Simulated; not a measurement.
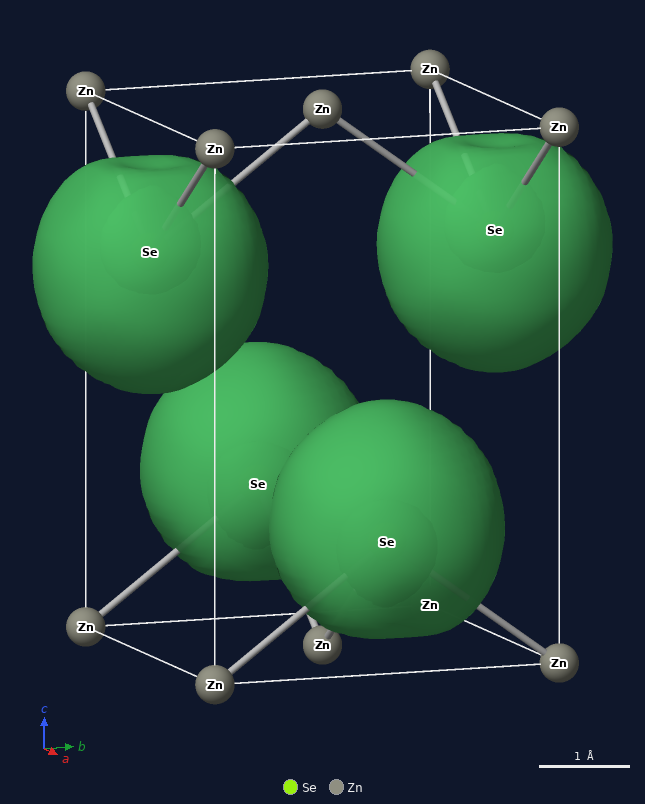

Figure 1: ZnSe. Isosurface of the ELF at 0.65 (green), seen slightly off an axis. Only the valence region is drawn (cores and ρ < 0.01 e/Å³ removed). Sticks mark near contacts.

Space group P4/nmm; a cell that goes back to a database of computed crystals (as listed there, or changed since), not necessarily the ambient phase.

All numbers below come from an electronic-structure code, Kohn-Sham DFT of a periodic cell, PBE, built-in PAW.

Core electrons are frozen (PAW), and the valence fields are smoothed inside the atomic spheres.

```yaml
crystal:
  lattice:
    - [4.10770, 0.00000, 0.00000]
    - [0.00000, 4.10770, 0.00000]
    - [0.00000, 0.00000, 6.07035]
  atoms:
    - { symbol: Se, position: [0.50000, 0.00000, 0.75372] }
    - { symbol: Se, position: [0.00000, 0.50000, 0.24628] }
    - { symbol: Zn, position: [0.50000, 0.50000, 0.00000] }
    - { symbol: Zn, position: [0.00000, 0.00000, 0.00000] }
```

### Describe the localisation domains.

At this value the surface marks out two regions wrapped around Se (the valence shell of each), counted in one cell of 4 atoms. Regions shared between cells count once. Along the contacts the grid gives the following. Zn–Se (2.54 Å): the ELF is about 0.55 at the midpoint.

### Does the calculation make it a metal, or give it a gap?

It is gapped, with a Kohn–Sham gap of 1.9 eV on the k-point mesh, an upper bound to the gap of this method.

The PBE band structure behind this (4 atoms in its input) needed 2.5 s of wall time on 2 threads of AMD EPYC 9R45 (Zen 5), with a peak memory of 0.58 GiB. Launch command: `dft run input.yaml --threads 2 --pin off --max-ram 5632MiB --backend cpu --events-out ev --progress --plain --runs-dir out`. The host was shared, and the program was a development build.
